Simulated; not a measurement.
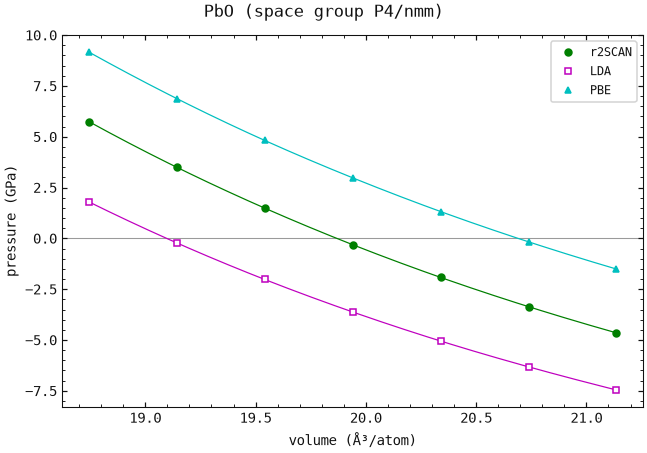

Method: plane-wave DFT, no spin polarisation; energies at scaled volumes of the given cell, shape and fractions fixed, counted from the fit's minimum, third-order Birch-Murnaghan fit. All runs: no spin polarisation.

| setting | value |
| --- | --- |
| k mesh | 7×7×6 |
| occupations | Fermi–Dirac |
| smearing width | 0.05 eV |
| potentials | built-in PAW |

Pressure against volume, with one curve for each functional, for PbO (space group P4/nmm).

Settings that differ: r2SCAN: density cutoff 2000 eV, wave cutoff 500 eV; LDA: density cutoff 1680 eV, wave cutoff 420 eV; PBE: density cutoff 1680 eV, wave cutoff 420 eV.

The fitted equilibrium volumes, smallest first, are LDA 19.096, r2SCAN 19.869, PBE 20.690 Å³/atom. The fitted bulk moduli, smallest first, are PBE 74.3, r2SCAN 86.5, LDA 92.3 GPa. For r2SCAN, the pressure falls from 5.75 GPa at volume 18.74 Å³/atom to −4.65 GPa at 21.14 Å³/atom, and changes sign near 19.87 Å³/atom. For LDA, the pressure falls from 1.80 GPa at volume 18.74 Å³/atom to −7.46 GPa at 21.14 Å³/atom, and changes sign near 19.10 Å³/atom. For PBE, the pressure falls from 9.17 GPa at volume 18.74 Å³/atom to −1.51 GPa at 21.14 Å³/atom, and changes sign near 20.69 Å³/atom.

Limits of the calculation: spin-orbit coupling left out, heavy elements; the atomic fractions, and in a volume scan the shape, are frozen while scaling, which makes layered, chain and framework solids too stiff.

Wall times with 4 atoms in the input: PBE single point (7 runs), 1.4 to 1.9 s each; LDA single point (7 runs), 1.4 to 1.9 s each; r2SCAN single point (7 runs), 3.3 to 4.2 s each; PBE equation of state, 11 s; LDA equation of state, 11 s; r2SCAN equation of state, 25 s. They ran on 2 threads of Intel Xeon Platinum 8488C (Sapphire Rapids). Each time covers all that its run computed. The hosts were shared, and the program was a development build.
